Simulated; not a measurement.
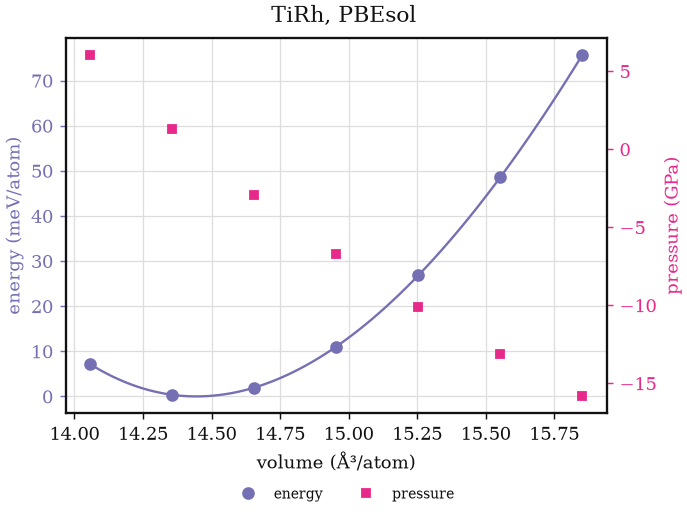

The plot gives the computed energy and pressure against volume for TiRh, space group P4/mmm (No. 123).

Cell as given: a = 2.988 Å, b = 2.988 Å, c = 3.350 Å, α = 90.00°, β = 90.00°, γ = 90.00°; 2 atoms.

Computed with an electronic-structure code: all-electron LAPW DFT, no spin polarisation; energies at scaled volumes of the given cell, shape and fractions fixed, counted from the fit's minimum, third-order Birch-Murnaghan fit. Level: PBEsol.

- k mesh: 9×9×8
- occupations: Fermi–Dirac
- smearing width: 0.05 eV
- potentials: all electron LAPW, scalar relativistic
- program settings: basis error eV/atom 0.001

Give the values behind the plot as a table.

```tsv
volume (Å³/atom)	energy (meV/atom)	pressure (GPa)
14.06	7.12	6.04
14.36	0.36	1.30
14.66	1.96	-2.94
14.95	11.05	-6.73
15.25	26.83	-10.11
15.55	48.59	-13.14
15.85	75.69	-15.84
```

Keep in mind: the atomic fractions, and in a volume scan the shape, are frozen while scaling, which makes layered, chain and framework solids too stiff.

Cost: the PBEsol equation of state behind this (2 atoms in its input) took 2.1 min on one thread of Intel Xeon at 2.7 GHz. The host was shared with other jobs. The program was a development build.
